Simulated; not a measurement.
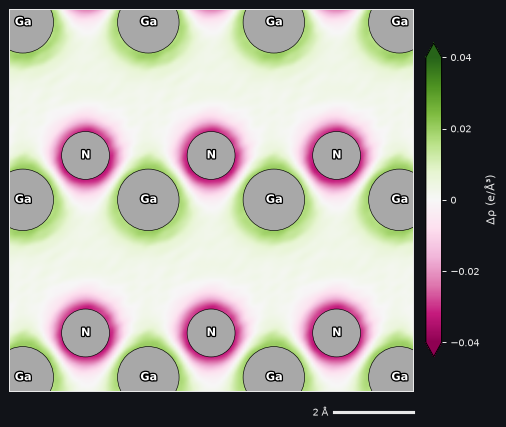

GaN. Difference of the valence pseudo-densities of two functionals at the same geometry, on the (101̄) plane of the calculation cell: LDA less r2SCAN.

Both computed with an electronic-structure code (plane waves, PAW), on the same k-point mesh. Grey discs cover the atomic cores.

> Where does the change of functional move the electrons?

Against r2SCAN, LDA gives more density around Ga (+0.013 e/Å³ on average at 1.0 Å from the nucleus) and less density around N (−0.024 e/Å³ on average at 0.8 Å from the nucleus).

Run times: of two timed runs behind this, the shorter needed 8.4 s of wall time and the longer 24 s, on 2 threads of Intel Xeon at 2.5 GHz (Skylake/Cascade Lake). Shared hosts; development build.
